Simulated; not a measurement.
AgI

```
CELL_PARAMETERS angstrom
4.65129 0.00000 0.00000
-2.32565 4.02814 0.00000
0.00000 0.00000 7.59785
ATOMIC_POSITIONS crystal
Ag 0.33333 0.66667 0.00240
Ag 0.66667 0.33333 0.50240
I 0.33333 0.66667 0.37750
I 0.66667 0.33333 0.87750
```

Space group P6₃mc; a structure from a database of computed crystals, not necessarily the ambient phase; started from the database structure prototype, which need not be the ambient phase.

Method: DFT, PBE0, plane waves, PAW.

The density is the valence pseudo-density of a PAW calculation; it isn't the true density close to the nuclei.

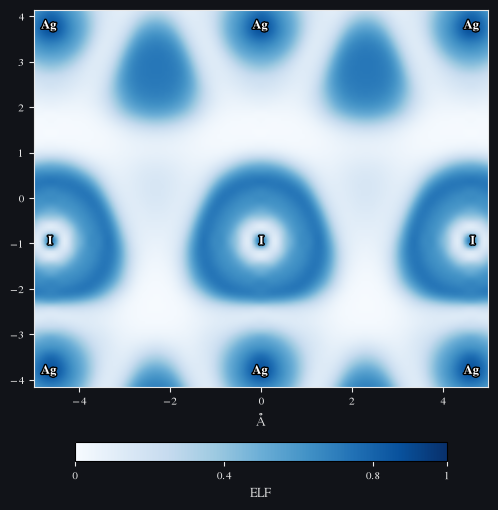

Figure 1. ELF on the (010) plane of the conventional cell.

Q: What do the fields say about this system?

A:
- The plane passes through Ag and I nuclei.
- Ag–I (2.85 Å): the ELF is about 0.35 at the midpoint and 0.15 at its lowest between the atoms.
- The features right at Ag lie inside the PAW spheres, where the map follows smoothed inner orbitals and isn't to be read closely.

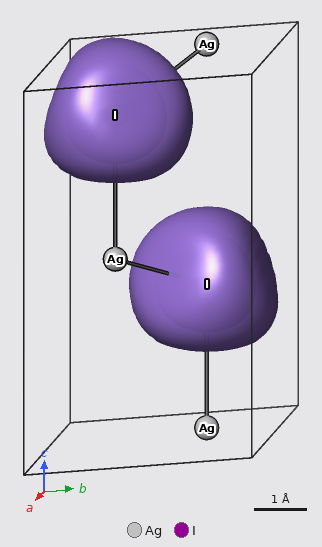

Figure 2. Isosurface of the electron localisation function at 0.65 (purple), seen slightly off an axis. Core shells and regions of very low density are left out. Sticks mark near contacts.

Q: What do the ELF domains correspond to?

A: At this value the surface marks out two regions wrapped around I (the valence shell of each), counted in one cell of 4 atoms. Any copies at cell faces, edges or corners count once.

Q: Does the calculation give a band gap?

A: It is gapped, with a Kohn–Sham gap of 3.2 eV on the k-point mesh (the band edges may lie off the mesh, which would make the gap smaller).

The PBE0 single point behind this (4 atoms in its input) took 84 s on one NVIDIA H100 GPU, with 2 threads of AMD EPYC 7R13 (Zen 3). The host was shared, so the time is rough. The program was a development build.
